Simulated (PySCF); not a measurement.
# Run report: NbIr, density-of-states run (part 1 of 2)

- system: NbIr (2 atoms in the cell)
- method: Kohn-Sham DFT of a periodic cell in Gaussian orbitals, PBEsol, DZVP-MOLOPT-SR/GTH-PBE, no spin polarisation (PySCF 2.14.0)

The structure derives from an entry of the Crystallography Open Database.

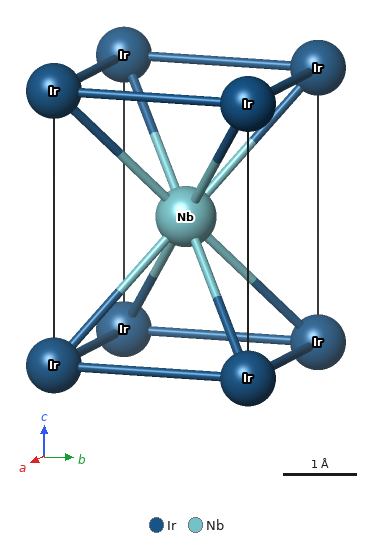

Fig. 1: The input geometry (ball-and-stick view of the cell of the calculation, seen slightly off an axis).

Input:
```python
import json
import numpy as np
from pyscf.pbc import gto, scf, dft, df

cell = gto.Cell()
cell.basis = {'Ir': 'DZVP-MOLOPT-SR-GTH-q17', 'Nb': 'DZVP-MOLOPT-SR-GTH-q13'}
cell.pseudo = {'Ir': 'GTH-PBE-q17', 'Nb': 'GTH-PBE-q13'}
cell.fromfile('NbIr.xyz')
cell.ke_cutoff = 103  # hartree
cell.exp_to_discard = 0.02
cell.precision = 1e-08
cell.space_group_symmetry = True
cell.symmorphic = False
cell.max_memory = 5040  # MB
cell.verbose = 4
cell.build()

res = {}
kpts = cell.make_kpts([9, 9, 7], space_group_symmetry=True, time_reversal_symmetry=True)
cell.space_group_symmetry = False  # the mesh holds the operations; no search on the supercells of the integral code
mf = dft.KRKS(cell, kpts, xc='pbesol')
mf = mf.multigrid_numint()
mf = mf.smearing(sigma=0.00183747, method='fermi')  # hartree
mf.conv_tol = 1e-07
mf.max_cycle = 60

mf.kernel()
res.update(converged=bool(mf.converged), e_tot=mf.e_tot, nelec=cell.nelectron, nao=cell.nao, mesh=list(map(int, cell.mesh)), a=cell.lattice_vectors().tolist(), coords=cell.atom_coords().tolist(),
           mo_energy=[np.real(x).tolist() for x in mf.mo_energy], mo_occ=[np.real(x).tolist() for x in mf.mo_occ])
res.update(e_free=mf.e_free, e_zero=mf.e_zero)
res.update(kpts=kpts.kpts_scaled_ibz.tolist(), weights=kpts.weights_ibz.tolist())
res['parts'] = {k: float(np.real(v)) for k, v in mf.scf_summary.items() if np.isscalar(v)}
json.dump(res, open('results.json', 'w'))
if not mf.converged:
    raise SystemExit('SCF not converged')

print('levels (eV)')
for i, kp in enumerate(res['kpts'][:40]):
    print('k %7.4f %7.4f %7.4f  ' % tuple(kp), ' '.join('%.3f' % (x * 27.211386) for x in res['mo_energy'][i][:20]))

mf = mf.to_khf()  # unfold to the whole mesh
kpts = mf.kpts
# Mulliken populations
dm, s = np.asarray(mf.make_rdm1()), np.asarray(mf.get_ovlp())
sites = cell.aoslice_by_atom()[:, 2:]
tot = np.einsum('kij,kji->i', dm, s).real / len(kpts)
res['mulliken'] = [cell.atom_charge(i) - tot[a0:a1].sum() for i, (a0, a1) in enumerate(sites)]
print('Mulliken charges', np.round(res['mulliken'], 5))

# density of states, Gaussians of 0.15 eV
e = np.asarray(mf.mo_energy).real.reshape(1, -1) * 27.211386
ef = mf.get_fermi()
ef = np.max(ef) * 27.211386
x = np.arange(-15, 10.01, 0.1) + round(ef, 1)
dos = np.exp(-((x[:, None, None] - e) / 0.15) ** 2 / 2).sum(-1).T / (0.15 * np.sqrt(2 * np.pi) * len(kpts)) * 2
res.update(dos_e=x.tolist(), dos=dos.tolist())
for a, b in zip(x[::5], dos.T[::5]):
    print('%8.2f' % a, ' '.join('%9.4f' % y for y in b))

# density on a uniform mesh
grids = dft.gen_grid.UniformGrids(cell)
grids.mesh = [17, 17, 21]
grids.build()
ni = dft.numint.KNumInt()
rho = [ni.get_rho(cell, x, grids, kpts) for x in [dm]]
np.save('rho.npy', np.reshape(rho, (-1, *grids.mesh)))
res['done'] = True
json.dump(res, open('results.json', 'w'))
```

File NbIr.xyz:
```
2
Lattice="2.8503474350 0.0000000000 0.0000000000 0.0000000000 2.8503474350 0.0000000000 0.0000000000 0.0000000000 3.8610000000" Properties=species:S:1:pos:R:3 pbc="T T T"
Ir     0.0000000000      0.0000000000      0.0000000000
Nb     1.4251737175      1.4251737175      1.9305000000
```

Launched with:
```bash
OMP_NUM_THREADS=4 python -u run.py > log
```

Log:
```
Discarded 0 diffused primitive functions, 0 contracted functions
time reversal: False
k-points in IBZ                         weights
  0:  0.000000,  0.000000,  0.000000    1/567
  1:  0.000000,  0.000000,  0.571429    2/567
  2:  0.000000,  0.000000,  0.714286    2/567
  3:  0.000000,  0.000000,  0.857143    2/567
  4:  0.555556,  0.000000,  0.000000    4/567
  5:  0.555556,  0.000000,  0.571429    8/567
  6:  0.555556,  0.000000,  0.714286    8/567
  7:  0.555556,  0.000000,  0.857143    8/567
  8:  0.555556,  0.555556,  0.000000    4/567
  9:  0.555556,  0.555556,  0.571429    8/567
 10:  0.555556,  0.555556,  0.714286    8/567
 11:  0.555556,  0.555556,  0.857143    8/567
 12:  0.666667,  0.000000,  0.000000    4/567
 13:  0.666667,  0.000000,  0.571429    8/567
 14:  0.666667,  0.000000,  0.714286    8/567
 15:  0.666667,  0.000000,  0.857143    8/567
 16:  0.666667,  0.555556,  0.000000    8/567
 17:  0.666667,  0.555556,  0.571429    16/567
 18:  0.666667,  0.555556,  0.714286    16/567
 19:  0.666667,  0.555556,  0.857143    16/567
 20:  0.666667,  0.666667,  0.000000    4/567
 21:  0.666667,  0.666667,  0.571429    8/567
 22:  0.666667,  0.666667,  0.714286    8/567
 23:  0.666667,  0.666667,  0.857143    8/567
 24:  0.777778,  0.000000,  0.000000    4/567
 25:  0.777778,  0.000000,  0.571429    8/567
 26:  0.777778,  0.000000,  0.714286    8/567
 27:  0.777778,  0.000000,  0.857143    8/567
 28:  0.777778,  0.555556,  0.000000    8/567
 29:  0.777778,  0.555556,  0.571429    16/567
 30:  0.777778,  0.555556,  0.714286    16/567
 31:  0.777778,  0.555556,  0.857143    16/567
 32:  0.777778,  0.666667,  0.000000    8/567
 33:  0.777778,  0.666667,  0.571429    16/567
 34:  0.777778,  0.666667,  0.714286    16/567
 35:  0.777778,  0.666667,  0.857143    16/567
 36:  0.777778,  0.777778,  0.000000    4/567
 37:  0.777778,  0.777778,  0.571429    8/567
 38:  0.777778,  0.777778,  0.714286    8/567
 39:  0.777778,  0.777778,  0.857143    8/567
 40:  0.888889,  0.000000,  0.000000    4/567
 41:  0.888889,  0.000000,  0.571429    8/567
 42:  0.888889,  0.000000,  0.714286    8/567
 43:  0.888889,  0.000000,  0.857143    8/567
 44:  0.888889,  0.555556,  0.000000    8/567
 45:  0.888889,  0.555556,  0.571429    16/567
 46:  0.888889,  0.555556,  0.714286    16/567
 47:  0.888889,  0.555556,  0.857143    16/567
 48:  0.888889,  0.666667,  0.000000    8/567
 49:  0.888889,  0.666667,  0.571429    16/567
 50:  0.888889,  0.666667,  0.714286    16/567
 51:  0.888889,  0.666667,  0.857143    16/567
 52:  0.888889,  0.777778,  0.000000    8/567
 53:  0.888889,  0.777778,  0.571429    16/567
 54:  0.888889,  0.777778,  0.714286    16/567
 55:  0.888889,  0.777778,  0.857143    16/567
 56:  0.888889,  0.888889,  0.000000    4/567
 57:  0.888889,  0.888889,  0.571429    8/567
 58:  0.888889,  0.888889,  0.714286    8/567
 59:  0.888889,  0.888889,  0.857143    8/567

******** <class 'pyscf.pbc.scf.smearing.SmearingKsymAdaptedKRKS'> ********
method = SmearingKsymAdaptedKRKS
initial guess = minao
damping factor = 0
level_shift factor = 0
DIIS = <class 'pyscf.scf.diis.CDIIS'>
diis_start_cycle = 1
diis_space = 8
diis_damp = 0
SCF conv_tol = 1e-07
SCF conv_tol_grad = None
SCF max_cycles = 60
direct_scf = True
direct_scf_tol = 1e-13

******** PBC SCF flags ********
N kpts (BZ) = 567
N kpts (IBZ) = 60
Exchange divergence treatment (exxdiv) = ewald
    madelung (= occupied orbital energy shift) = 0.057466028440250824
    Total energy shift due to Ewald probe charge = -1/2 * Nelec*madelung = -0.861990426604
DF object = <pyscf.pbc.df.fft.FFTDF object>
XC functionals = pbesol
small_rho_cutoff = 0
Uniform grid, mesh = [27 27 35]
Set gradient conv threshold to 0.000316228
nelec by numeric integration = 29.999999999999012
init E= -162.744014020789
    sigma = 0.00183747  Optimized mu = 0.888680057328  entropy = 0.291855504171
nelec by numeric integration = 29.999999980391284
    Total E(T) = -160.025234678692  Free energy = -160.025770954426  E0 = -160.025502816559
cycle= 1 E= -160.025234678692  delta_E= 2.72  |g|= 23.5  |ddm|= 50.6
    sigma = 0.00183747  Optimized mu = 0.768353505688  entropy = 0.122214833919
nelec by numeric integration = 29.999999980341286
    Total E(T) = -154.018538398128  Free energy = -154.018762964219  E0 = -154.018650681174
cycle= 2 E= -154.018538398128  delta_E= 6.01  |g|= 47.5  |ddm|=  116
    sigma = 0.00183747  Optimized mu = 0.838675419368  entropy = 0.294879000534
nelec by numeric integration = 30.000000003453536
    Total E(T) = -161.699919192518  Free energy = -161.700461023835  E0 = -161.700190108177
cycle= 3 E= -161.699919192518  delta_E= -7.68  |g|= 12.9  |ddm|=  109
    sigma = 0.00183747  Optimized mu = 0.807352039305  entropy = 0.333991211041
nelec by numeric integration = 29.99999999683469
    Total E(T) = -162.448092379609  Free energy = -162.44870607844  E0 = -162.448399229024
cycle= 4 E= -162.448092379609  delta_E= -0.748  |g|= 0.986  |ddm|= 17.7
    sigma = 0.00183747  Optimized mu = 0.813726579413  entropy = 0.308901703257
nelec by numeric integration = 29.999999995095884
    Total E(T) = -162.448766926072  Free energy = -162.449334523684  E0 = -162.449050724878
cycle= 5 E= -162.448766926072  delta_E= -0.000675  |g|= 0.963  |ddm|= 5.03
    sigma = 0.00183747  Optimized mu = 0.809864808464  entropy = 0.332181905121
nelec by numeric integration = 29.99999999622773
    Total E(T) = -162.452620606218  Free energy = -162.453230980503  E0 = -162.45292579336
cycle= 6 E= -162.452620606218  delta_E= -0.00385  |g|= 0.128  |ddm|= 2.27
    sigma = 0.00183747  Optimized mu = 0.810163221924  entropy = 0.333015287332
nelec by numeric integration = 29.9999999960341
    Total E(T) = -162.452656848147  Free energy = -162.453268753747  E0 = -162.452962800947
cycle= 7 E= -162.452656848147  delta_E= -3.62e-05  |g|= 0.0954  |ddm|= 0.211
    sigma = 0.00183747  Optimized mu = 0.810075442565  entropy = 0.334836825092
nelec by numeric integration = 29.99999999608414
    Total E(T) = -162.452690413741  Free energy = -162.453305666362  E0 = -162.452998040052
cycle= 8 E= -162.452690413741  delta_E= -3.36e-05  |g|= 0.0198  |ddm|= 0.257
    sigma = 0.00183747  Optimized mu = 0.810071513542  entropy = 0.335163598928
nelec by numeric integration = 29.999999996063153
    Total E(T) = -162.452691619839  Free energy = -162.453307472898  E0 = -162.452999546369
cycle= 9 E= -162.452691619839  delta_E= -1.21e-06  |g|= 0.00192  |ddm|= 0.0448
    sigma = 0.00183747  Optimized mu = 0.810070015364  entropy = 0.335184259133
nelec by numeric integration = 29.99999999606279
    Total E(T) = -162.452691599474  Free energy = -162.453307490495  E0 = -162.452999544984
cycle= 10 E= -162.452691599474  delta_E= 2.04e-08  |g|= 0.000356  |ddm|= 0.00495
    sigma = 0.00183747  Optimized mu = 0.810070516028  entropy = 0.335193201677
nelec by numeric integration = 29.999999996062517
    Total E(T) = -162.452691583627  Free energy = -162.453307491079  E0 = -162.452999537353
cycle= 11 E= -162.452691583627  delta_E= 1.58e-08  |g|= 3.26e-06  |ddm|= 0.001
    sigma = 0.00183747  Optimized mu = 0.810070538785  entropy = 0.335192722985
```

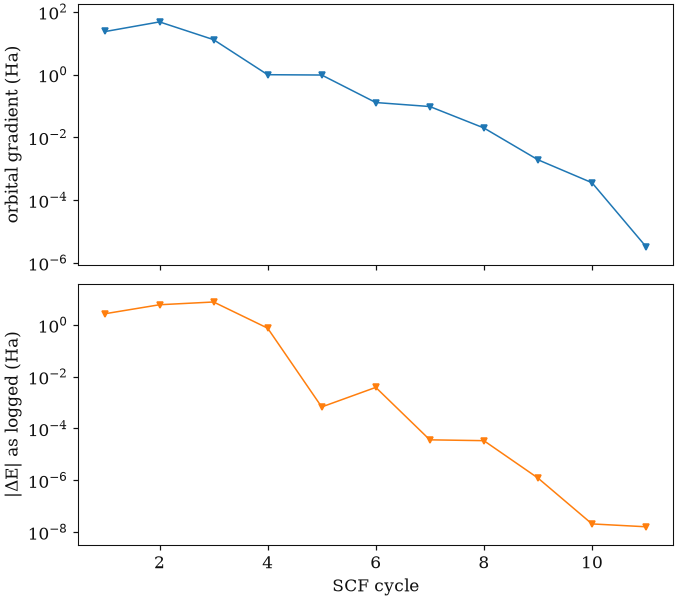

Fig. 2: Convergence of the self-consistent field: orbital gradient and size of the energy change against the SCF cycle. The residual comes down, with one marked jump up, by a factor of about 2, at step 2.

```
nelec by numeric integration = 29.999999996062414
    Total E(T) = -162.452691584505  Free energy = -162.453307491078  E0 = -162.452999537792
Extra cycle  E= -162.452691584505  delta_E= -8.79e-10  |g|= 1.78e-05  |ddm|= 5.64e-05
converged SCF energy = -162.452691584505
levels (eV)
k  0.0000  0.0000  0.0000   -69.689 -34.280 -27.935 -27.775 -27.775 -9.256 -8.713 -8.713 13.472 16.088 16.506 19.806 19.806 21.118 21.827 23.611 26.018 26.563 26.630 26.630
k  0.0000  0.0000  0.5714   -69.689 -34.287 -27.921 -27.774 -27.774 -9.355 -8.720 -8.720 15.443 17.286 17.304 19.626 20.340 20.677 20.677 22.048 23.118 24.000 24.000 26.088
k  0.0000  0.0000  0.7143   -69.689 -34.284 -27.926 -27.774 -27.774 -9.320 -8.718 -8.718 14.568 16.765 16.937 20.212 20.290 20.290 21.829 21.964 23.886 24.894 24.894 26.260
k  0.0000  0.0000  0.8571   -69.689 -34.281 -27.932 -27.775 -27.775 -9.276 -8.714 -8.714 13.770 16.276 16.623 19.937 19.937 20.848 21.867 23.174 25.171 26.045 26.045 26.470
k  0.5556  0.0000  0.0000   -69.678 -34.179 -28.009 -27.907 -27.754 -9.688 -9.183 -8.631 16.902 18.292 18.602 18.811 20.271 20.340 20.577 21.007 23.307 24.824 24.839 29.031
k  0.5556  0.0000  0.5714   -69.678 -34.173 -28.020 -27.915 -27.754 -9.648 -9.196 -8.627 15.670 16.615 19.405 19.516 19.783 21.506 21.819 22.895 24.242 25.581 26.390 26.774
k  0.5556  0.0000  0.7143   -69.678 -34.176 -28.016 -27.912 -27.754 -9.663 -9.191 -8.628 16.010 16.991 19.032 19.747 20.130 20.854 21.196 21.833 24.638 24.807 25.903 27.995
k  0.5556  0.0000  0.8571   -69.678 -34.178 -28.011 -27.908 -27.754 -9.681 -9.185 -8.630 16.562 17.672 18.650 19.689 20.124 20.671 20.708 20.854 23.822 24.813 25.186 28.817
k  0.5556  0.5556  0.0000   -69.667 -34.072 -27.994 -27.993 -27.882 -9.532 -9.527 -9.059 16.049 16.175 16.765 16.824 22.746 23.673 24.720 25.380 26.059 26.241 26.436 28.202
```

Time and hardware: the PySCF run behind this (2 atoms in its input) needed 2.5 min (wall time) on 4 threads of AMD EPYC 7R43 (Zen 3). The host was shared with other jobs.
